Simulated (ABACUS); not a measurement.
**WS$_{2}$: 7 runs along one coordinate**

System: WS$_{2}$ (R3m, 3 atoms in the cell).
Method: Kohn-Sham DFT of a periodic cell, PBEsol, PseudoDojo NC SR 0.4.1 PBEsol standard, no spin polarisation (ABACUS 3.10.1).

The 7 runs differ only in the geometry, by an even scaling of the cell at fixed fractional positions. The structure derives from an entry of the Crystallography Open Database.

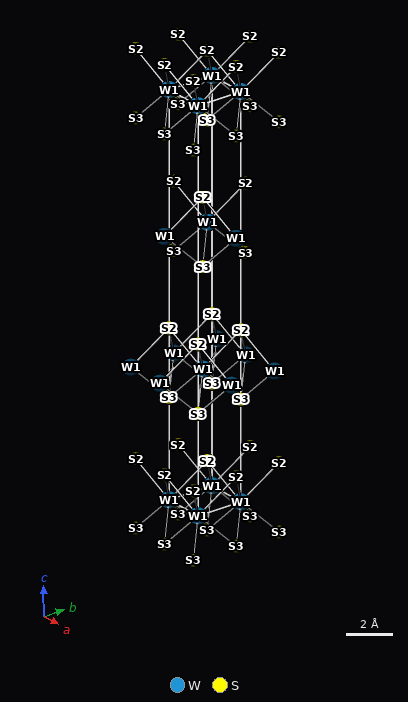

Figure 1. The structure of run 4 (ball-and-stick view of the cell 3 times as large as that of the calculation, set on its symmetry axes, seen slightly off an axis; neighbours outside the cell are drawn fainter; atoms are numbered from 1 in the order of the input). An atom can appear more than once, as a periodic image.

## Input file of run 4
```
INPUT_PARAMETERS
suffix              WS2
calculation         scf
basis_type          pw
pseudo_dir          ./
symmetry            1
dft_functional      pbesol
ecutwfc             74
pseudo_rcut         7
nspin               1
nbands              17
ks_solver           dav
smearing_method     fd
smearing_sigma      0.00367493
scf_thr             1e-08
scf_nmax            100
mixing_type         broyden
mixing_beta         0.7
cal_force           1
cal_stress          1
kpar                4
```

## File STRU of run 4
```
ATOMIC_SPECIES
W 183.8400 W.upf
S 32.0600 S.upf

LATTICE_CONSTANT
1.8897261246

LATTICE_VECTORS
1.5790000000 0.9116360751 6.1633333333
-1.5790000000 0.9116360751 6.1633333333
0.0000000000 -1.8232721501 6.1633333333

ATOMIC_POSITIONS
Direct

W
0.0
1
0.0000000000 0.0000000000 0.0000000000 1 1 1

S
0.0
2
0.5810000000 0.5810000000 0.5810000000 1 1 1
0.7503000000 0.7503000000 0.7503000000 1 1 1
```

## File KPT of run 4
```
K_POINTS
0
Gamma
10 10 10 0 0 0
```

Command:
```bash
OMP_NUM_THREADS=1 mpirun -np 4 abacus > log
```

Run 3 differs from it as follows:
```diff
-1.5790000000 0.9116360751 6.1633333333
--1.5790000000 0.9116360751 6.1633333333
-0.0000000000 -1.8232721501 6.1633333333
+1.5684023653 0.9055175278 6.1219674337
+-1.5684023653 0.9055175278 6.1219674337
+0.0000000000 -1.8110350555 6.1219674337
```

## Results, with one run withheld

| run | volume per atom (Å³) | free energy per atom, from the lowest run given (meV) | pressure (GPa) | gap on the mesh (eV) |
| --- | --- | --- | --- | --- |
| 1 | 16.679 | 33.13 | 11.17 | 0.94 |
| 2 | 17.034 | 13.22 | 6.80 | 0.97 |
| 3 | 17.389 | ? | ? | ? |
| 4 | 17.744 | 0.00 | −0.65 | 1.02 |
| 5 | 18.099 | 4.91 | −3.81 | 1.04 |
| 6 | 18.454 | 16.45 | −6.64 | 1.06 |
| 7 | 18.809 | 33.96 | −9.19 | 1.07 |

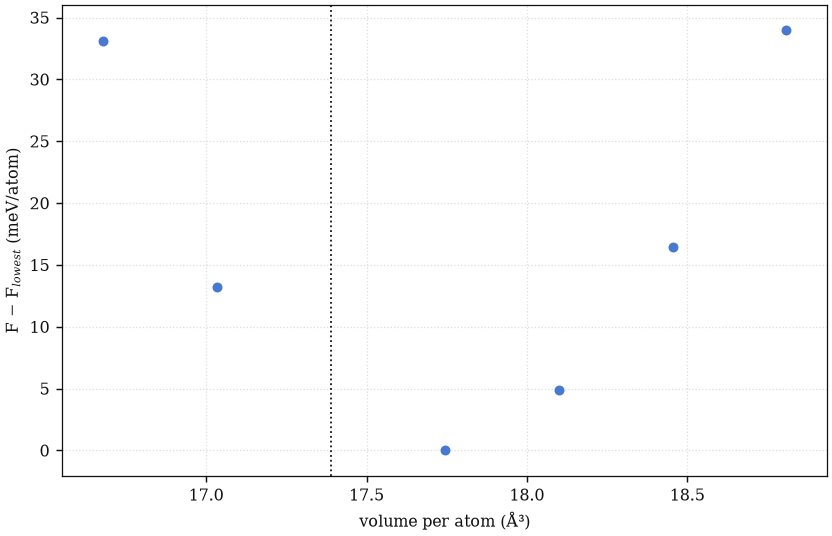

Figure 2. Free energy per atom of the runs given; the dotted line marks run 3.

What should run 3 give?

A cubic polynomial in V^(−2/3) (the Birch–Murnaghan form), fitted to the 6 runs given, misses them by under 0.01 meV per atom. With x = V^(−2/3) − 0.14681 Å⁻², it reads F = 0.16033 − 1039 x + 9.6604e+05 x² + 1.2269e+06 x³ (meV per atom). At run 3 it gives 2.49 meV per atom, and the run itself gives 2.49. The slope of the fit gives a pressure −dF/dV of 2.92 GPa there, and the run prints 2.88 GPa. The fit has its minimum at 17.680 Å³ per atom, where V d²F/dV² gives 169 GPa. Cell shape and fractional positions are held, so this is the stiffness under even scaling; the relaxed bulk modulus wasn't computed and can be far lower in a crystal of layers, chains or molecules like this one. The gap on the mesh goes, without turning, from 0.94 eV in run 1 to 1.07 eV in run 7; run 3 has 1.00 eV. These are gaps of this functional on this mesh, which can miss the band edges; they aren't the measured gap.

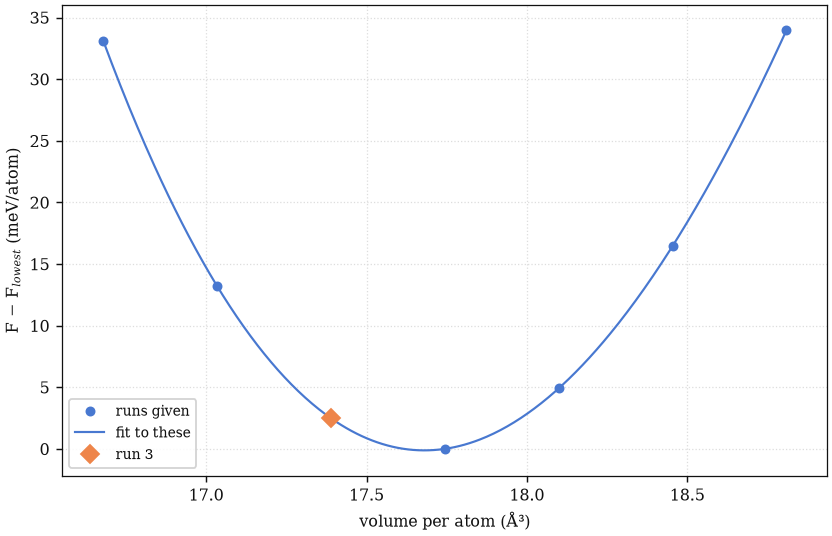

Figure 3. The fit and the withheld run.

## Some lines of the output (run 3)
```
[...]
 E_Fermi        0.9205529660         12.5247656486
 E_Fermi        0.8997977813         12.2423768733
 E_Fermi        0.9220613770         12.5452886325
 E_Fermi        0.9154682789         12.4555849313
 E_Fermi        0.9161094551         12.4643085808
 E_Fermi        0.9163306660         12.4673183101
 E_Fermi        0.9164209858         12.4685471738
 E_Fermi        0.9164287022         12.4686521602
 E_KS(sigma->0) -195.9287233705      -2665.7470397045
 E_Fermi        0.9164286235         12.4686510893
 final etot is -2665.74704 eV
 EFERMI = 12.468651089 eV
 TOTAL-PRESSURE: 28.762073 KBAR
 !FINAL_ETOT_IS -2665.7470399517656006 eV
```

Notes: Spin–orbit coupling is left out, which matters for W.

Timing: 7 timed runs behind this (PBEsol equation of state; inputs of 3 atoms) took 87 s to 2.2 min of wall time each (median 1.9 min), on 4 MPI ranks of Intel Xeon 6975P-C (Granite Rapids). The hosts were shared with other jobs, which can slow a run.
